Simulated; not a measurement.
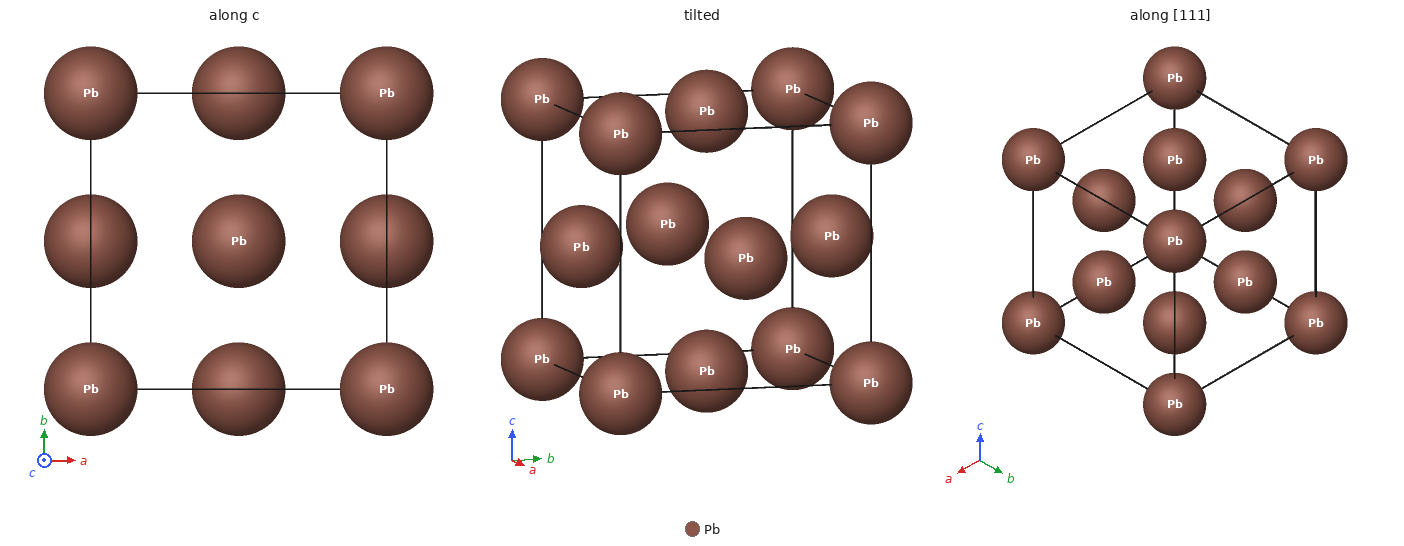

View along the c axis, slightly off an axis and along [111], drawn as a spheres-only model. One conventional unit cell is outlined, and atoms on its boundary appear in each equivalent place.

**How many atoms does the cell contain?**

4 (lead), counting shared atoms by their share.

**Give the crystal system and centring.**

Face-centred cubic.

**What is the Hermann-Mauguin symbol of the space group?**

Fm-3m (No. 225), with Pb on 4a.

**What is the name of this structure type?**

Face-centred cubic (Cu type).

Starting structure: a measured structure from the Crystallography Open Database. The cell was then strained or its atoms displaced on purpose. A calculation with the program used it as input.

The run behind this needed 9.7 s of wall time on one thread (processor not recorded). The program was a development build.
